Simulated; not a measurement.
System: Mg, space group Fm-3m (No. 225).

Structure:
```
CELL_PARAMETERS angstrom
0.00000 2.24430 2.24430
2.24430 0.00000 2.24430
2.24430 2.24430 0.00000
ATOMIC_POSITIONS crystal
Mg 0.00000 0.00000 0.00000
```

Method: periodic Kohn-Sham DFT of a crystal at fixed atoms, scaled to the stated factor times the given cell; pressure positive in compression. Level: LDA.

- method: frozen-core PAW
- relativity: scalar
- k mesh: 16×16×16
- occupations: Fermi–Dirac
- smearing width: 0.03 eV
- wave cutoff: 420 eV
- PAW set: soft_2

V(given) is 22.61 Å³/atom.

What does the calculation give for the pressure against V/V(given)? The V/V(given) takes the values 0.96, 0.99, 1.02, 1.06.

The pressure falls from 0.146 GPa at V/V(given) 0.96 to −3.072 GPa at 1.06, and changes sign near 0.96.

| V/V(given) | pressure (GPa) |
| --- | --- |
| 0.96 | 0.146 |
| 0.99 | −0.998 |
| 1.02 | −1.980 |
| 1.06 | −3.072 |

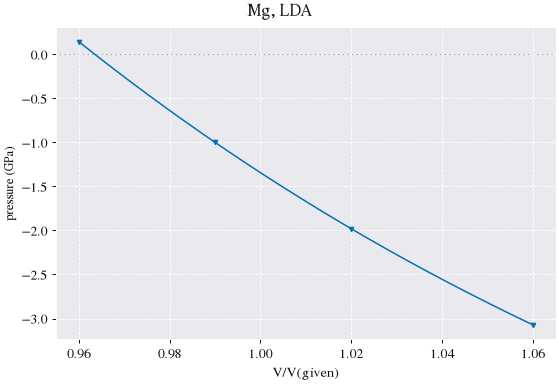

Caveats: PAW files made with PBE.

Cost: 4 timed runs behind this needed 1.9 to 2.7 s of wall time each, on one thread of Arm Neoverse V2. Launch command: `dft run input.yaml --threads 1 --pin off --max-ram 3072MiB --backend cpu --events-out ev --progress --plain --runs-dir out`. The hosts were shared, so the times are rough. The program was a development build.
